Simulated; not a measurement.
# HfCl4: properties at the relaxed cell

The task, for HfCl4: relax it again with other functionals.

Computed with an electronic-structure code (DFT PBE+D3(BJ), scalar-relativistic, plane waves, PAW, unless a step's input says otherwise).

## Step 1: The system as given

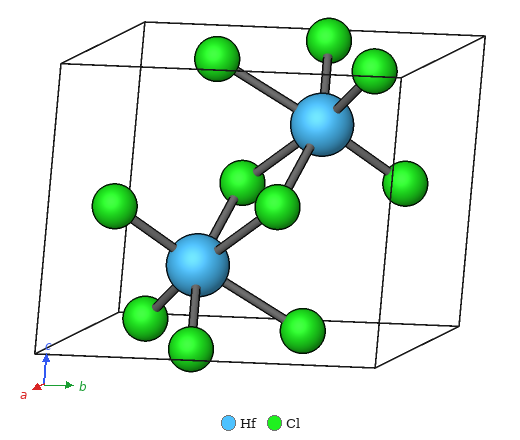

Start, viewed slightly off an axis; hafnium blue, chlorine green.

Structure file:

```cif
data_structure
_symmetry_space_group_name_H-M 'P2/c'
_symmetry_Int_Tables_number 13
_cell_length_a 6.3442
_cell_length_b 7.4265
_cell_length_c 6.1981
_cell_angle_alpha 90.000
_cell_angle_beta 108.651
_cell_angle_gamma 90.000
_cell_volume 276.69
loop_
_atom_site_label
_atom_site_type_symbol
_atom_site_symmetry_multiplicity
_atom_site_Wyckoff_symbol
_atom_site_fract_x
_atom_site_fract_y
_atom_site_fract_z
_atom_site_occupancy
Hf1 Hf 2 f 0.50000 0.33670 0.25000 1
Cl1 Cl 4 g 0.27286 0.60789 0.00405 1
Cl2 Cl 4 g 0.24557 0.13744 0.01992 1
```

This cell was relaxed beforehand with the same method: volume 27.67 Å³/atom, gap on the mesh 3.97 eV.

## Step 2: Relaxing with LDA

Input file input.yaml:

```yaml
crystal:
  lattice:
    - [6.3441129259, 0.0, 0.0253699414]
    - [0.0, 7.42650195, 0.0]
    - [-2.0056117814, 0.0, 5.8646651909]
  atoms:
    - { symbol: Hf, position: [0.5, 0.3366955729, 0.25] }
    - { symbol: Hf, position: [0.5, 0.6633044271, 0.75] }
    - { symbol: Cl, position: [0.2728577397, 0.6078852786, 0.0040477862] }
    - { symbol: Cl, position: [0.7271422603, 0.6078852786, 0.4959522138] }
    - { symbol: Cl, position: [0.7271422603, 0.3921147214, 0.9959522138] }
    - { symbol: Cl, position: [0.2728577397, 0.3921147214, 0.5040477862] }
    - { symbol: Cl, position: [0.2455687186, 0.1374376025, 0.0199235206] }
    - { symbol: Cl, position: [0.7544312814, 0.1374376025, 0.4800764794] }
    - { symbol: Cl, position: [0.7544312814, 0.8625623975, 0.9800764794] }
    - { symbol: Cl, position: [0.2455687186, 0.8625623975, 0.5199235206] }
basis:
  ecutwfc: 420
kpoints:
  mp_grid: { grid: [4, 4, 4] }
hamiltonian:
  xc: lda
scf:
  occupations: { method: gaussian, width: 0.02 }
output:
  forces: true
  stress: true
  eigenvalues: true
relax:
  adjacent_minimum: "off"
  f_tol: 0.005
  max_steps: 50
  cell: { stress_tol: 0.05 }
```

Launch:

```
$ dft run input.yaml --threads 2 --pin off --max-ram 5120MiB --backend cpu --events-out ev --progress --plain --runs-dir out
```

What it wrote:

```text
Warning: RAYON_NUM_THREADS=2 ignored (pool sized by the plan → 2); use --threads N
Engine: dft, aarch64-unknown-linux-gnu
Pseudopotentials: kind: paw
Pseudopotential: Hf, paw, valence charge 26, recommended cutoff 420 eV (normal), Hf.paw
Pseudopotential: Cl, paw, valence charge 7, recommended cutoff 420 eV (normal), Cl.paw
Functional definition: SPW92
  exchange = slater_x
  correlation = pw_c
Crystal: 10 atoms, lattice volume = 276.689 Å³
Basis set: ecut = 420 eV, 5421 PW (Γ)
Bands: 65, of which v1, the nominal top of the filled ones, is band 54 counted from 1 (53 counted from 0)
Symmetry: 4 space group operations
Space group: P2/c (ITA 13), of the structure as read, at distance tolerance 6.5e-5 Å
k-points: 30 of 64
Non-local potential: Hf, projectors of the file, l = 0: 3, l = 1: 2, l = 2: 2, l = 3: 3
Non-local potential: Cl, projectors of the file, l = 0: 2, l = 1: 2, l = 2: 2
PAW form: soft (Blöchl's): semilocal exchange-correlation on the pseudo side does not see the compensation charge
PAW frozen core: Hf, regenerated for the run's functional, and the local potential with it (the file was generated under x = pbe(κ = 0.804, μ = 0.2195149727645171), c = pbe(β = 0.06672455060314922))
PAW frozen core: Cl, regenerated for the run's functional, and the local potential with it (the file was generated under x = pbe(κ = 0.804, μ = 0.2195149727645171), c = pbe(β = 0.06672455060314922))
PAW one-centre angular grid: Hf, 590 points (default); XC on 64 Gauss nodes
PAW one-centre angular grid: Cl, 110 points (default); XC on 64 Gauss nodes
Initial density: superposition of atomic densities (neutral atoms: chi_scale 0, normalization atom), corrected by the library's trained network
Initial wavefunctions: pseudopotential atomic-orbital guess
Functional: x = slater, c = lda
SCF iter   1: F=—  HF=-39323.941363 eV  |F-HF|=—  |Δ(HF+E_count)|=         —  Δρ=7.91e-3  dr2=3.39e-1  ethr=1.77e-3  ⟨swp⟩=7.5  Hψ=7554  notcnv=0  defer=2
preconditioner: auto → Resta (q_TF=auto, 2.332 Å⁻¹)  ε∞=4.3  [insulator: Δε(μ)=3.563 eV  Ē_g=11.763 eV  σ=0.020 eV  W_gap=1.00  n_scr=64 (ndim 8)  ℏωp=21.4 eV  f_vac=0.141  D(μ)=0.00/eV (n_scr^D=0)  ε∞_Penn≈4.3]
SCF iter   2: F=—  HF=-39323.874214 eV  |F-HF|=—  |Δ(HF+E_count)|=   6.71e-2  Δρ=3.19e-3  dr2=1.59e-2  ethr=3.14e-4  ⟨swp⟩=3.7  Hψ=3234  notcnv=0  defer=150
SCF iter   3: F=—  HF=-39323.870024 eV  |F-HF|=—  |Δ(HF+E_count)|=   4.19e-3  Δρ=1.63e-3  dr2=4.82e-3  ethr=1.48e-5  ⟨swp⟩=2.0  Hψ=3120  notcnv=0  defer=150
SCF iter   4: F=—  HF=-39323.868641 eV  |F-HF|=—  |Δ(HF+E_count)|=   1.38e-3  Δρ=6.76e-4  dr2=9.63e-4  ethr=4.46e-6  ⟨swp⟩=2.0  Hψ=2890  notcnv=0  defer=150
SCF iter   5: F=—  HF=-39323.868414 eV  |F-HF|=—  |Δ(HF+E_count)|=   2.27e-4  Δρ=1.24e-4  dr2=5.60e-5  ethr=8.92e-7  ⟨swp⟩=2.4  Hψ=2792  notcnv=0  defer=150
SCF iter   6: F=—  HF=-39323.868116 eV  |F-HF|=—  |Δ(HF+E_count)|=   2.99e-4  Δρ=4.13e-5  dr2=4.70e-6  ethr=5.19e-8  ⟨swp⟩=2.2  Hψ=3346  notcnv=0  defer=150
SCF iter   7: F=—  HF=-39323.868119 eV  |F-HF|=—  |Δ(HF+E_count)|=   3.27e-6  Δρ=8.06e-6  dr2=3.14e-7  ethr=4.35e-9  ⟨swp⟩=2.0  Hψ=2940  notcnv=0  defer=150
SCF iter   8: F=-39323.868119 eV  HF=-39323.868119 eV  |F-HF|=8.28e-9  |Δ(HF+E_count)|=   1.82e-7  Δρ=3.04e-6  dr2=3.37e-8  ethr=9.26e-11  ⟨swp⟩=10.6  Hψ=8441  notcnv=0
SCF 1 converged in 8 iterations: F = -39323.868119 eV  dr2 = 3.37e-8
relax step   1: F+E_penalty+E_count = -39323.86811912 eV  Δ(F+E_penalty+E_count) = +0.000e0 eV  max|allowed force component| = 3.698e-1 eV/Å  Δτ_max = 0.0000 Å  P = -2.841 GPa  Ω = 276.689 Å³  (8 SCF iters, dr2 threshold 1.00e-7 eV, accepted)
Crystal: 10 atoms, lattice volume = 250.677 Å³
Basis set: ecut = 420 eV, 4881 PW (Γ)
Initial density: handed on by an earlier stage of this run
Initial wavefunctions: those handed on with the density
iter 1 solved again at ethr=1.29e-3 eV; its pass at ethr=3.10e-3 eV (dr2=1.39e0 eV) is discarded
SCF iter   1: F=—  HF=-39324.293804 eV  |F-HF|=—  |Δ(HF+E_count)|=         —  Δρ=1.18e-2  dr2=1.39e0  ethr=1.29e-3  ⟨swp⟩=1.6  Hψ=8791  notcnv=0
preconditioner: auto → Resta (q_TF=auto, 2.371 Å⁻¹)  ε∞=4.5  [insulator: Δε(μ)=3.417 eV  Ē_g=12.070 eV  σ=0.020 eV  W_gap=1.00  n_scr=60 (ndim 8)  ℏωp=22.5 eV  f_vac=0.077  D(μ)=0.00/eV (n_scr^D=0)  ε∞_Penn≈4.5]
SCF iter   2: F=—  HF=-39324.012887 eV  |F-HF|=—  |Δ(HF+E_count)|=   2.81e-1  Δρ=3.73e-3  dr2=5.80e-2  ethr=1.28e-3  ⟨swp⟩=3.4  Hψ=3320  notcnv=0
SCF iter   3: F=—  HF=-39323.989325 eV  |F-HF|=—  |Δ(HF+E_count)|=   2.36e-2  Δρ=1.63e-3  dr2=1.62e-2  ethr=5.37e-5  ⟨swp⟩=2.7  Hψ=3556  notcnv=0  defer=50
SCF iter   4: F=—  HF=-39323.983437 eV  |F-HF|=—  |Δ(HF+E_count)|=   5.89e-3  Δρ=8.75e-4  dr2=2.87e-3  ethr=1.50e-5  ⟨swp⟩=2.6  Hψ=3841  notcnv=0  defer=55
SCF iter   5: F=—  HF=-39323.982851 eV  |F-HF|=—  |Δ(HF+E_count)|=   5.86e-4  Δρ=2.91e-4  dr2=2.41e-4  ethr=2.66e-6  ⟨swp⟩=2.0  Hψ=3123  notcnv=0  defer=55
SCF iter   6: F=—  HF=-39323.982582 eV  |F-HF|=—  |Δ(HF+E_count)|=   2.69e-4  Δρ=6.43e-5  dr2=1.26e-5  ethr=2.23e-7  ⟨swp⟩=2.1  Hψ=3517  notcnv=0  defer=55
SCF iter   7: F=—  HF=-39323.982589 eV  |F-HF|=—  |Δ(HF+E_count)|=   6.73e-6  Δρ=1.71e-5  dr2=1.15e-6  ethr=1.17e-8  ⟨swp⟩=2.0  Hψ=3340  notcnv=0  defer=55
SCF iter   8: F=-39323.982589 eV  HF=-39323.982589 eV  |F-HF|=3.17e-8  |Δ(HF+E_count)|=   2.51e-7  Δρ=4.17e-6  dr2=5.95e-8  ethr=9.26e-10  ⟨swp⟩=7.9  Hψ=8055  notcnv=0
SCF 2 converged in 8 iterations: F = -39323.982589 eV  dr2 = 5.95e-8
relax step   2: F+E_penalty+E_count = -39323.98258914 eV  Δ(F+E_penalty+E_count) = -1.145e-1 eV  max|allowed force component| = 3.215e-1 eV/Å  Δτ_max = 0.0390 Å  P = +1.624 GPa  Ω = 250.677 Å³  energy of the carried Pulay correction = +1.947e-3 eV  (8 SCF iters, dr2 threshold 1.00e-6 eV, accepted)
Crystal: 10 atoms, lattice volume = 248.719 Å³
Basis set: ecut = 420 eV, 4833 PW (Γ)
iter 1 solved again at ethr=3.47e-5 eV; its pass at ethr=3.10e-3 eV (dr2=3.74e-2 eV) is discarded
SCF iter   1: F=—  HF=-39324.040889 eV  |F-HF|=—  |Δ(HF+E_count)|=         —  Δρ=3.98e-3  dr2=3.72e-2  ethr=3.47e-5  ⟨swp⟩=2.9  Hψ=8846  notcnv=0
preconditioner: auto → Resta (q_TF=auto, 2.374 Å⁻¹)  ε∞=4.5  [insulator: Δε(μ)=3.708 eV  Ē_g=12.032 eV  σ=0.020 eV  W_gap=1.00  n_scr=60 (ndim 8)  ℏωp=22.6 eV  f_vac=0.068  D(μ)=0.00/eV (n_scr^D=0)  ε∞_Penn≈4.5]
SCF iter   2: F=—  HF=-39324.030097 eV  |F-HF|=—  |Δ(HF+E_count)|=   1.08e-2  Δρ=1.75e-3  dr2=6.30e-3  ethr=3.45e-5  ⟨swp⟩=3.6  Hψ=4018  notcnv=0
SCF iter   3: F=—  HF=-39324.028161 eV  |F-HF|=—  |Δ(HF+E_count)|=   1.94e-3  Δρ=4.65e-4  dr2=5.38e-4  ethr=5.83e-6  ⟨swp⟩=2.0  Hψ=3810  notcnv=0
SCF iter   4: F=—  HF=-39324.027741 eV  |F-HF|=—  |Δ(HF+E_count)|=   4.20e-4  Δρ=1.82e-4  dr2=1.52e-4  ethr=4.98e-7  ⟨swp⟩=2.0  Hψ=3259  notcnv=0
SCF iter   5: F=—  HF=-39324.027648 eV  |F-HF|=—  |Δ(HF+E_count)|=   9.31e-5  Δρ=6.72e-5  dr2=1.68e-5  ethr=1.41e-7  ⟨swp⟩=2.1  Hψ=3276  notcnv=0
SCF iter   6: F=—  HF=-39324.027648 eV  |F-HF|=—  |Δ(HF+E_count)|=   6.27e-8  Δρ=2.59e-5  dr2=2.35e-6  ethr=1.55e-8  ⟨swp⟩=2.1  Hψ=3128  notcnv=0
SCF iter   7: F=-39324.027648 eV  HF=-39324.027648 eV  |F-HF|=4.29e-8  |Δ(HF+E_count)|=   2.67e-8  Δρ=5.80e-6  dr2=1.07e-7  ethr=9.26e-10  ⟨swp⟩=6.1  Hψ=8011  notcnv=0
SCF 3 converged in 7 iterations: F = -39324.027648 eV  dr2 = 1.07e-7
relax step   3: F+E_penalty+E_count = -39324.02764790 eV  Δ(F+E_penalty+E_count) = -4.506e-2 eV  max|allowed force component| = 5.475e-2 eV/Å  Δτ_max = 0.0511 Å  P = -0.097 GPa  Ω = 248.719 Å³  energy of the carried Pulay correction = +2.101e-3 eV  (7 SCF iters, dr2 threshold 1.00e-6 eV, accepted)
[... 12 lines left out ...]
relax step   4: F+E_penalty+E_count = -39324.02983851 eV  Δ(F+E_penalty+E_count) = -2.191e-3 eV  max|allowed force component| = 1.133e-2 eV/Å  Δτ_max = 0.0160 Å  P = -0.135 GPa  Ω = 251.437 Å³  energy of the carried Pulay correction = +1.887e-3 eV  (7 SCF iters, dr2 threshold 1.87e-7 eV, accepted)
[... 12 lines left out ...]
relax step   5: F+E_penalty+E_count = -39324.03064126 eV  Δ(F+E_penalty+E_count) = -8.027e-4 eV  max|allowed force component| = 6.056e-3 eV/Å  Δτ_max = 0.0057 Å  P = +0.012 GPa  Ω = 249.764 Å³  energy of the carried Pulay correction = +2.019e-3 eV  (7 SCF iters, dr2 threshold 6.62e-8 eV, accepted)
[... 12 lines left out ...]
relax step   6: F+E_penalty+E_count = -39324.03083394 eV  Δ(F+E_penalty+E_count) = -1.927e-4 eV  max|allowed force component| = 7.684e-3 eV/Å  Δτ_max = 0.0095 Å  P = -0.004 GPa  Ω = 249.552 Å³  energy of the carried Pulay correction = +2.035e-3 eV  (7 SCF iters, dr2 threshold 2.29e-9 eV, accepted)
[... 11 lines left out ...]
relax step   7: F+E_penalty+E_count = -39324.03084828 eV  Δ(F+E_penalty+E_count) = -1.434e-5 eV  max|allowed force component| = 8.752e-3 eV/Å  Δτ_max = 0.0030 Å  P = +0.003 GPa  Ω = 249.553 Å³  energy of the carried Pulay correction = +2.035e-3 eV  (6 SCF iters, dr2 threshold 3.69e-9 eV, accepted)
[... 9 lines left out ...]
relax step   8: F+E_penalty+E_count = -39324.03085426 eV  Δ(F+E_penalty+E_count) = -5.984e-6 eV  max|allowed force component| = 1.487e-3 eV/Å  Δτ_max = 0.0009 Å  P = -0.001 GPa  Ω = 249.545 Å³  energy of the carried Pulay correction = +2.036e-3 eV  (5 SCF iters, dr2 threshold 4.79e-9 eV, accepted)
Initial wavefunctions: pseudopotential atomic-orbital guess (no wavefunctions were taken with the density)
iter 1 solved again at ethr=6.69e-7 eV; its pass at ethr=3.10e-3 eV (dr2=7.23e-4 eV) is discarded
SCF iter   1: F=—  HF=-39324.029085 eV  |F-HF|=—  |Δ(HF+E_count)|=         —  Δρ=7.32e-5  dr2=1.51e-6  ethr=6.69e-7  ⟨swp⟩=3.2  Hψ=12851  notcnv=0
eigensolver tolerance schedule: the retry pair's looser diagonalisation over-reported the residual by 478.05 of it (diagonalisation noise at 0.12 of the residual, at the tolerance the schedule requests for it); recorded, not acted on — ethr = c·dr2/N_el stays at c = 1.0e-1
SCF iter   2: F=—  HF=-39324.029068 eV  |F-HF|=—  |Δ(HF+E_count)|=   1.72e-5  Δρ=4.52e-5  dr2=1.98e-6  ethr=1.40e-9  ⟨swp⟩=3.0  Hψ=3839  notcnv=0
SCF iter   3: F=—  HF=-39324.029068 eV  |F-HF|=—  |Δ(HF+E_count)|=   4.72e-7  Δρ=2.45e-5  dr2=2.78e-7  ethr=1.40e-9  ⟨swp⟩=2.2  Hψ=3085  notcnv=0
SCF iter   4: F=—  HF=-39324.029068 eV  |F-HF|=—  |Δ(HF+E_count)|=   9.54e-9  Δρ=7.16e-6  dr2=3.03e-8  ethr=2.58e-10  ⟨swp⟩=3.0  Hψ=3938  notcnv=0
SCF iter   5: F=—  HF=-39324.029068 eV  |F-HF|=—  |Δ(HF+E_count)|=  7.28e-11  Δρ=1.29e-6  dr2=6.66e-10  ethr=2.81e-11  ⟨swp⟩=2.0  Hψ=2892  notcnv=0
SCF iter   6: F=-39324.029068 eV  HF=-39324.029068 eV  |F-HF|=2.91e-11  |Δ(HF+E_count)|=  5.75e-10  Δρ=2.46e-7  dr2=5.89e-11  ethr=1.00e-12  ⟨swp⟩=5.1  Hψ=7252  notcnv=0
SCF 9 converged in 6 iterations: F = -39324.029068 eV  dr2 = 5.89e-11
relax step   9: F+E_penalty+E_count = -39324.02906763 eV  Δ(F+E_penalty+E_count) = +1.787e-3 eV  max|allowed force component| = 1.146e-3 eV/Å  Δτ_max = 0.0000 Å  P = -0.002 GPa  Ω = 249.545 Å³  stress off target by 4.48e-3 GPa  SCF on the basis re-selected at this cell (its energy is not comparable with the rows above)  (6 SCF iters)
basis re-selected at this cell: Δ(F+E_penalty+E_count) = +1.787e-3 eV, ΔP = -0.001 GPa vs the last step (what re-selecting the basis moved, of the pressure what is left beyond the Pulay correction that the steps carried, after the strain that the cell walked since its last selection, with what the two solves' SCF thresholds leave and, on support functions, any second-order correction that the steps lacked; it is no measure of the basis error at this ecutwfc). The dense FFT grid was sized anew with the basis: this SCF ran on 45×48×45 points, the steps before it on 45×50×45, so part of this shift can come from that change (see relax.cell in the input reference). This SCF's stress stands 4.48e-3 GPa from its target on what of the cell is left free (relax.cell.stress_tol is 5.00e-2 GPa) and its largest allowed force component is 1.15e-3 eV/Å (relax.f_tol is 5.00e-3 eV/Å): within both
SCF converged after 6 iterations
Free energy (F): -39324.029068 eV
Harris-Foulkes:  -39324.029068 eV  (|F-HF|=2.91e-11)
Internal energy: -39324.029068 eV  (E = F + TS)
E sigma→0 (E₀):  -39324.029068 eV
Fermi energy:    5.572846 eV
--- Per-component energies (eV) ---
  E_band       = -802.566731
  E_kinetic    = 2129.423954
  E_local      = -19460.504831  (includes V_loc(G=0)·N_el)
  E_nonlocal   = -2221.197570
  E_hartree    = 8701.067885
  E_xc         = -1438.849106
  E_vxc        = -1500.078451  (∫ρ·V_xc dr)
  E_paw        = -18371.805912  (= ΣΔE_a)
  E_vpaw       = 2847.653532  (= ΣTr[D̂ρ^β])
  E_aug_tail   = 0.000795  (compensation charges beyond the density's cutoff)
  E_ewald      = -8668.602701
  E_core_change = 6.438419  (= ΣΔE_core)
  E_smearing   = -0.000000  (= −TS)
  E_closure    = 0.000000  (closes the sum)
  Σ components = -39324.029068   (vs F -39324.029068, Δ=0.00e0)
--- Forces (eV/Å), atoms counted from 1 ---
  atom   1  Hf     0.00000000    -0.00114615     0.00000000
  atom   2  Hf     0.00000000     0.00114615    -0.00000000
  atom   3  Cl     0.00049144     0.00047845    -0.00016015
  atom   4  Cl    -0.00049144     0.00047845     0.00016015
  atom   5  Cl    -0.00049144    -0.00047845     0.00016015
  atom   6  Cl     0.00049144    -0.00047845    -0.00016015
  atom   7  Cl    -0.00025666    -0.00005567    -0.00032493
  atom   8  Cl     0.00025666    -0.00005567     0.00032493
  atom   9  Cl     0.00025666     0.00005567     0.00032493
  atom  10  Cl    -0.00025666     0.00005567    -0.00032493
  max |Σ_I F_I| component: 0.00e0 eV/Å
--- Stress (GPa, compression-positive) ---
       -0.002081       0.000000       0.001511
        0.000000      -0.001871       0.000000
        0.001511       0.000000      -0.003524
  P = ⅓ Tr σ = -0.0025 GPa (-0.025 kbar)
--- Band table (eV; the first three rows and the last of 30) ---
  k-point 0: bands = ["-57.2097", "-57.2082", "-25.9823", "-25.9490", "-25.9429", "-25.9136", "-25.9135", "-25.9076", "-10.6598", "-9.8940", "-9.7564", "-9.7413", "-9.3337", "-9.1335", "-9.0475", "-9.0381", "-7.1948", "-7.1908", "-7.1896", "-7.1839", "-7.1801", "-7.1774", "-7.1738", "-7.1726", "-7.1704", "-7.1689", "-7.1413", "-7.1375", "-7.1349", "-7.1251", "-0.5224", "-0.2826", "0.2879", "0.3880", "0.8033", "0.9586", "1.1724", "1.3173", "1.4711", "1.7572", "1.7590", "1.7950", "1.9457", "2.1533", "2.4211", "2.5129", "2.6543", "2.9360", "3.1142", "3.3036", "3.3960", "3.4146", "3.6609", "3.7341", "7.4582", "7.7303", "8.0307", "8.0960", "8.1589", "8.3756", "9.9490", "10.1686", "10.3179", "10.4635", "10.7262"]
  k-point 1: bands = ["-57.2095", "-57.2084", "-25.9804", "-25.9609", "-25.9331", "-25.9172", "-25.9105", "-25.9071", "-10.5368", "-9.9223", "-9.8487", "-9.7704", "-9.2969", "-9.1298", "-9.0780", "-9.0509", "-7.1935", "-7.1910", "-7.1900", "-7.1855", "-7.1798", "-7.1778", "-7.1739", "-7.1718", "-7.1701", "-7.1693", "-7.1444", "-7.1442", "-7.1294", "-7.1227", "-0.2625", "-0.1522", "0.2998", "0.3642", "0.5797", "0.8330", "0.9299", "1.4297", "1.5295", "1.6973", "1.9135", "2.0049", "2.0445", "2.3760", "2.4142", "2.4671", "2.5798", "2.6996", "3.1185", "3.1627", "3.3077", "3.4536", "3.5550", "3.5956", "7.6433", "7.7237", "7.8653", "7.9734", "8.1817", "8.4558", "9.9944", "10.0679", "10.6006", "10.7034", "10.7921"]
  k-point 2: bands = ["-57.2089", "-57.2089", "-25.9733", "-25.9733", "-25.9237", "-25.9237", "-25.9076", "-25.9076", "-10.2284", "-10.2284", "-9.8241", "-9.8241", "-9.2127", "-9.2127", "-9.0664", "-9.0664", "-7.1915", "-7.1915", "-7.1888", "-7.1888", "-7.1789", "-7.1789", "-7.1722", "-7.1722", "-7.1704", "-7.1704", "-7.1484", "-7.1484", "-7.1224", "-7.1224", "-0.1415", "-0.1415", "0.5437", "0.5437", "0.6282", "0.6282", "1.2666", "1.2666", "1.4414", "1.4414", "1.6772", "1.6772", "2.2344", "2.2344", "2.5430", "2.5430", "2.8575", "2.8575", "2.9960", "2.9960", "3.3352", "3.3352", "3.5225", "3.5225", "7.5461", "7.5461", "8.0074", "8.0074", "8.3425", "8.3425", "9.9421", "9.9421", "10.6623", "10.6623", "12.1010"]
  k-point 29: bands = ["-57.2089", "-57.2089", "-25.9736", "-25.9736", "-25.9238", "-25.9238", "-25.9074", "-25.9074", "-10.1163", "-10.1163", "-9.9021", "-9.9021", "-9.2829", "-9.2829", "-9.0440", "-9.0440", "-7.1912", "-7.1912", "-7.1889", "-7.1889", "-7.1787", "-7.1787", "-7.1729", "-7.1729", "-7.1701", "-7.1701", "-7.1459", "-7.1459", "-7.1285", "-7.1285", "-0.0449", "-0.0449", "0.3208", "0.3208", "0.8157", "0.8157", "1.4008", "1.4008", "1.5233", "1.5233", "1.6263", "1.6263", "2.1737", "2.1737", "2.4954", "2.4954", "2.6050", "2.6050", "3.1278", "3.1278", "3.3966", "3.3966", "3.5096", "3.5096", "7.6011", "7.6011", "7.9142", "7.9142", "8.0759", "8.0759", "10.1472", "10.1472", "10.7244", "10.7244", "12.2861"]
--- Relaxed structure (8 steps of the walk, 8 accepted, 1 SCFs on fresh bases) ---
  F+E_penalty+E_count = -39324.02906763 eV   max|allowed force component| = 1.146e-3 eV/Å   (the final SCF, on the basis selected at the relaxed cell)
  cell:  # Å, volume = 249.5446 Å³
    - [6.124268200828431, 0.0, -0.005625542444409347]
    - [0.0, 7.135838236972949, 0.0]
    - [-1.9641530551949733, 0.0, 5.711972473056864]
  atoms:
    - { symbol: Hf, position: [0.5, 0.33375500303707256, 0.25] }
    - { symbol: Hf, position: [0.5000000000000001, 0.6662449969629277, 0.7500000000000001] }
    - { symbol: Cl, position: [0.26683408108800594, 0.6105976403225118, 0.00451174876029498] }
    - { symbol: Cl, position: [0.7331659189119942, 0.6105976403225118, 0.4954882512397051] }
    - { symbol: Cl, position: [0.7331659189119943, 0.3894023596774881, 0.9954882512397051] }
    - { symbol: Cl, position: [0.2668340810880059, 0.3894023596774881, 0.504511748760295] }
    - { symbol: Cl, position: [0.2390363219671997, 0.12955299078021923, 0.012464039365884175] }
    - { symbol: Cl, position: [0.7609636780328005, 0.12955299078021923, 0.4875359606341159] }
    - { symbol: Cl, position: [0.7609636780328006, 0.8704470092197807, 0.9875359606341159] }
    - { symbol: Cl, position: [0.23903632196719968, 0.8704470092197807, 0.5124640393658841] }
```

Wall time 2 min (2 threads of Arm Neoverse V2, shared host); peak memory 0.78 GiB.

Step by step:

```
step  E - E(step 1) (eV/cell)  largest force component (eV/Å)  pressure (GPa)  volume (Å³)
   1                   0.0000                          0.3698           -2.84       276.69
   2                  -0.1145                          0.3215            1.62       250.68
   3                  -0.1595                          0.0547           -0.10       248.72
   4                  -0.1617                          0.0113           -0.13       251.44
   5                  -0.1625                          0.0061            0.01       249.76
   6                  -0.1627                          0.0077            0.00       249.55
   7                  -0.1627                          0.0088            0.00       249.55
   8                  -0.1627                          0.0015            0.00       249.54
   9                  -0.1609                          0.0011            0.00       249.54
```

Step 1 is the start. Step 9 repeats the geometry before it on a plane-wave basis chosen anew for that cell, so its energy need not be comparable with the rows above.

|  | before | after | change |
| --- | --- | --- | --- |
| a (Å) | 6.344 | 6.124 | -3.5 % |
| b (Å) | 7.427 | 7.136 | -3.9 % |
| c (Å) | 6.198 | 6.040 | -2.5 % |
| β (°) | 108.65 | 109.03 | +0.3 % |
| volume (Å³/atom) | 27.67 | 24.95 | -9.8 % |
| shortest distance (Å) | 2.314 | 2.289 | -1.1 % |
| space group (0.01 Å) | P2/c | P2/c | same |

The run keeps the 4 symmetry operations of the start, so it could not have lowered the symmetry.

(Part 1 of 2 ends here.)
